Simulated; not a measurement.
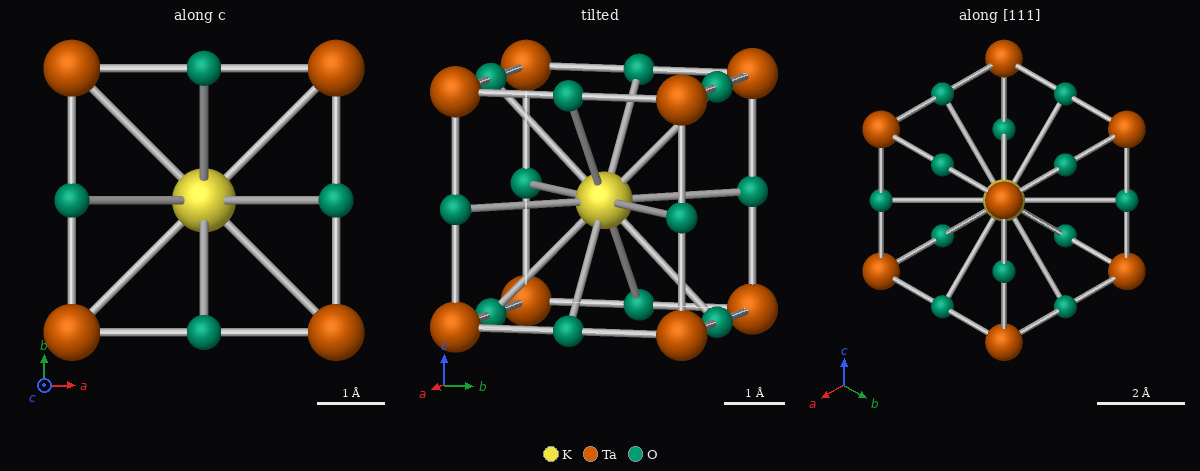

View along the c axis, slightly off an axis and along [111], drawn as a ball-and-stick model. One conventional unit cell is framed, with atoms on its boundary repeated.

The box has a = 3.995 Å, b = 3.995 Å, c = 3.995 Å, α = 90.00°, β = 90.00°, γ = 90.00°.

Which compound is drawn?

Answer. KTaO3. The cell holds 1 K, 1 Ta, 3 O, counting shared atoms by their share.

Which prototype does it follow?

Answer. Cubic perovskite.

What surrounds each K atom?

Answer. Each K has twelve O in a cuboctahedral arrangement at about 2.8 Å.

What extended units do the bonds make?

Answer. The bonds build a three-dimensional framework.

The cell started as a structure listed in the Materials Project. Earlier steps of the study may have refined or changed the cell and positions. It was run through an electronic-structure code as a DFT input.

A run of the PBEsol single point behind this (5 atoms in its input) needed 2.3 s (wall time) on one thread of Arm Neoverse V1, with a peak memory of 0.29 GiB. The host was shared, and the program was a development build.
